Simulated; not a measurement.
ZrSiS

The calculation's input:

```
crystal:
  lattice:
    - [3.4123308915, 0.0, 0.0]
    - [0.0, 3.4123308915, 0.0]
    - [0.0, 0.0, 7.768968069]
  atoms:
    - { symbol: Zr, position: [0.0, 0.5, 0.2724236683] }
    - { symbol: Zr, position: [0.5, 0.0, 0.7275763317] }
    - { symbol: Si, position: [0.0, 0.0, 0.0] }
    - { symbol: Si, position: [0.5, 0.5, 0.0] }
    - { symbol: S, position: [0.0, 0.5, 0.6187046956] }
    - { symbol: S, position: [0.5, 0.0, 0.3812953044] }
basis:
  ecutwfc: 420
kpoints:
  mp_grid: { grid: [10, 10, 6] }
hamiltonian:
  xc: pbesol
scf:
  occupations: { method: gaussian, width: 0.1 }
output:
  forces: true
  stress: true
  eigenvalues: true
  write_density: true
  write_potential: true
  elf: true
  volumetric_format: npy
relax:
  adjacent_minimum: "off"
  f_tol: 0.01
  max_steps: 30
  cell: { stress_tol: 0.1, fix: [volume] }
```

Launched as:

```sh
dft run input.yaml --threads 2 --pin off --max-ram 5120MiB --backend cpu --events-out ev --progress --plain --runs-dir out
```

Below, planes, directions and counts refer to the conventional cell (a = 3.41 Å, b = 3.41 Å, c = 7.76 Å, α = 90.00°, β = 90.00°, γ = 90.00°).

The fields are those of the relaxed geometry.

Space group P4/nmm; changed on purpose from its base cell (volume × 0.91, shape and atoms relaxed); computed pressure about 16 GPa in this cell.

Method: DFT PBEsol, scalar-relativistic, plane waves, PAW.

In a PAW calculation such maps are meaningful between the atoms, not at the nuclei.

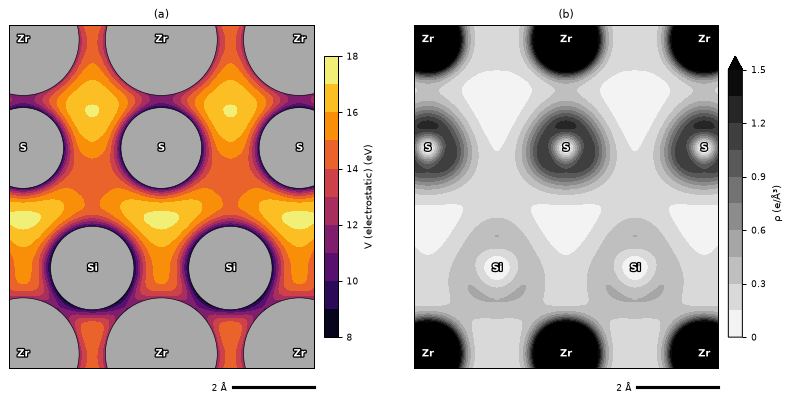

Figure 1. (a) electrostatic potential energy of an electron; (b) valence charge density (pseudo) on the (010) plane of the conventional cell. Grey discs cover the atomic cores in the potential map.

> Read the bonding off the picture.

- The section cuts through Zr, Si and S sites.
- Zr–Si (2.72 Å): ρ is about 0.34 e/Å³ halfway.
- Zr–S (2.68 Å): ρ at the midpoint is about 0.34 e/Å³.
- Between the atoms the lowest density in this plane is 0.07 e/Å³.
- Outside the cores the potential energy rises away from the atoms and is highest about 1.8 Å from the nearest atoms; its zero is arbitrary.

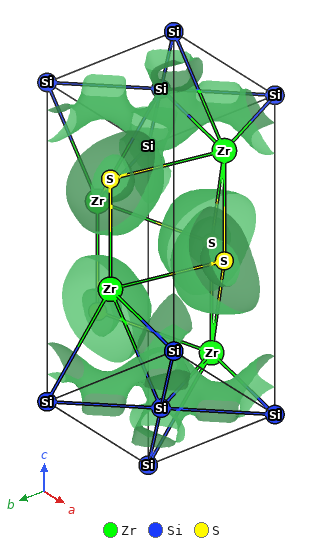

Figure 2. Isosurface of the electron localisation function at 0.65 (green), seen at an oblique angle. Core shells and regions of very low density are left out. Sticks mark near contacts.

> Describe the localisation domains.

The ELF exceeds this value in two regions wrapped around S (the valence shell of each) and sheets that run through the cell in two directions, counted in one cell of 6 atoms. Regions shared between cells count once. Along the contacts the grid gives the following. Si–Si (2.41 Å): the ELF peaks at about 0.80 between the atoms. Zr–S (2.56 Å): the ELF peaks at about 0.85 in the valence shell of S, 0.8 Å from its nucleus, and is about 0.30 at the midpoint.

> Does the calculation make it a metal, or give it a gap?

It has no gap at the Fermi level in this calculation.

Cost: the PBEsol fixed-volume relaxation behind this (6 atoms in its input) needed 59 s (wall time) on 2 threads of Intel Xeon at 2.7 GHz, with a peak memory of 0.54 GiB. The host was shared, so the time is rough. The program was a development build.
